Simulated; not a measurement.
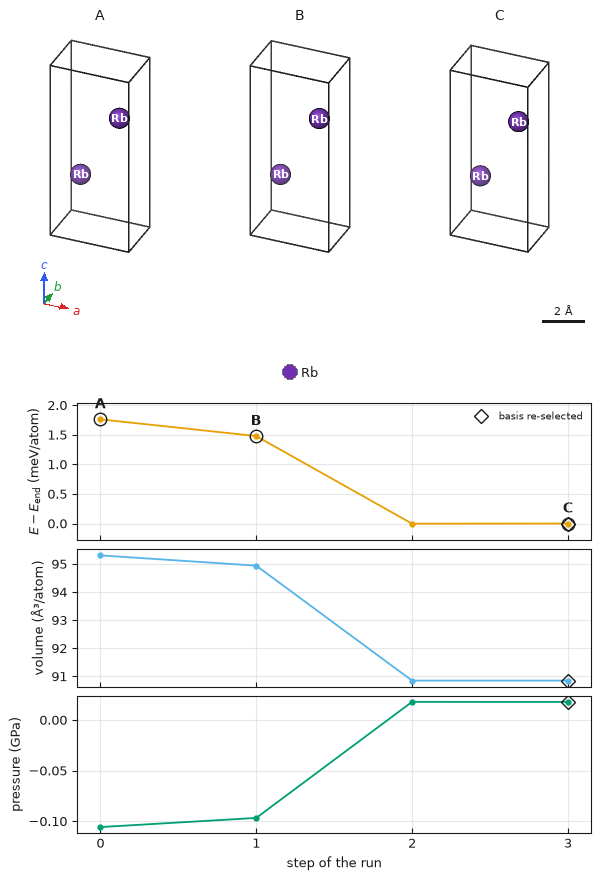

Frames of a relaxation of a crystal of Rb (set up in Cmcm), marked on the history of the run. The picture is a ball-and-stick view of the cell of the calculation, seen slightly off an axis.

Level of theory: DFT PBE, scalar-relativistic, plane waves, PAW. (plane-wave cutoff 420 eV; k-point mesh 10 × 10 × 6; occupations gaussian; smearing width 0.1 eV; no spin polarisation; cell and atoms relaxed; force threshold 0.005 eV/Å; at most 80 steps)

Q: What happens along the run?

A: The largest moves relative to the cell, 0.027 Å, are those of Rb atoms. The drawn cell changes as follows: a = b 5.118 → 5.070 Å (−0.9 %), c 8.448 → 8.210 Å (−2.8 %); the volume changes by −4.7 %. Among the contacts that change: Rb–Rb 5.180 → 5.049 Å, Rb–Rb 5.095 → 5.012 Å, Rb–Rb 5.076 → 5.027 Å, Rb–Rb 5.118 → 5.070 Å. The space group stays Cmcm (No. 63). After 2 accepted moves (3 points after the start) the energy has fallen by 1.8 meV per atom. The largest force component goes from 0.0041 to 0.0012 eV/Å. Pressure: −0.11 GPa at the start and 0.02 GPa at the end. At 1 point the geometry stayed and the basis and grid were re-selected for the new cell (energy shift of less than 0.05 meV per atom at most each time). The run took roughly 70 core-seconds on a shared host. From step 0 to 1: volume −0.4 %, energy −0.3 meV per atom. From step 1 to 3: Rb atoms move most (0.02 Å), volume −4.3 %, energy −1.5 meV per atom.
